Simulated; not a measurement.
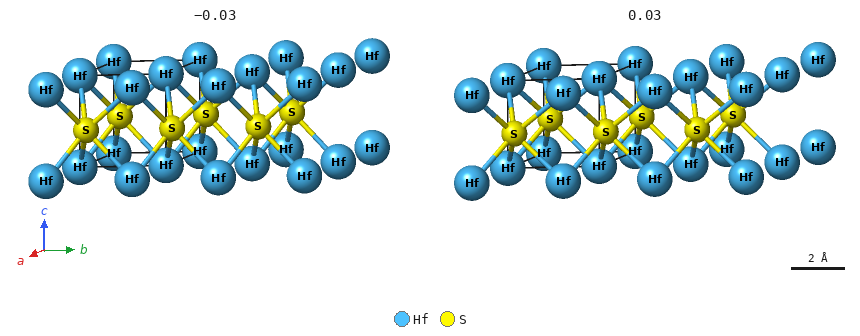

A crystal of HfS (set up in P-6m2), under biaxial strain in the a–b plane (c relaxed, atoms fixed by symmetry), with energies (extrapolated to zero smearing) counted from the relaxed crystal, which is the row at zero. The picture shows the first and the last member. Style: ball-and-stick. Shown: the cell of the calculation, repeated 2 × 3 × 1 with one cell outlined, slightly off an axis.

Computed with an electronic-structure code: DFT PBE, scalar-relativistic, plane waves, PAW. Settings: plane-wave cutoff 420 eV; k-point mesh 15 × 15 × 12; occupations gaussian; smearing width 0.1 eV; no spin polarisation; force threshold 0.008 eV/Å.

```tsv
strain	energy (meV/atom)	a (Å)	c (Å)
−0.03	24.90	3.296	3.534
−0.02	10.66	3.330	3.507
−0.01	2.57	3.364	3.479
0.0	0.00	3.398	3.452
0.01	2.56	3.432	3.426
0.02	?	?	?
0.03	22.81	3.500	3.379
```

> Fill in the missing row.

A parabola through three neighbouring rows (0.0, 0.01, 0.03) gives, with Lagrange weights, (−0.3333)(0.00) + (1.0000)(2.56) + (0.3333)(22.81) = 10.16 meV/atom. The calculation gives 10.25 meV/atom (a = 3.466 Å, c = 3.402 Å). The estimate is 0.09 meV/atom too low. From the first member to the last: Hf–Hf 3.296 → 3.500 Å, Hf–Hf 3.534 → 3.379 Å, Hf–S 2.597 → 2.634 Å.

The whole series:

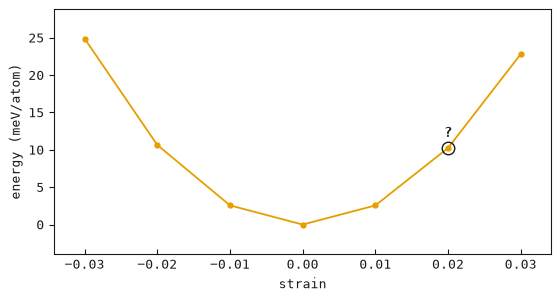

Wall time of the runs with 2 atoms in the input, where recorded: PBE single point, 16 s; PBE cell relaxation (6 runs), 57 to 67 s each. They ran on one thread (processor not recorded). The times give a sense of scale, and aren't a controlled comparison. The program was a development build.
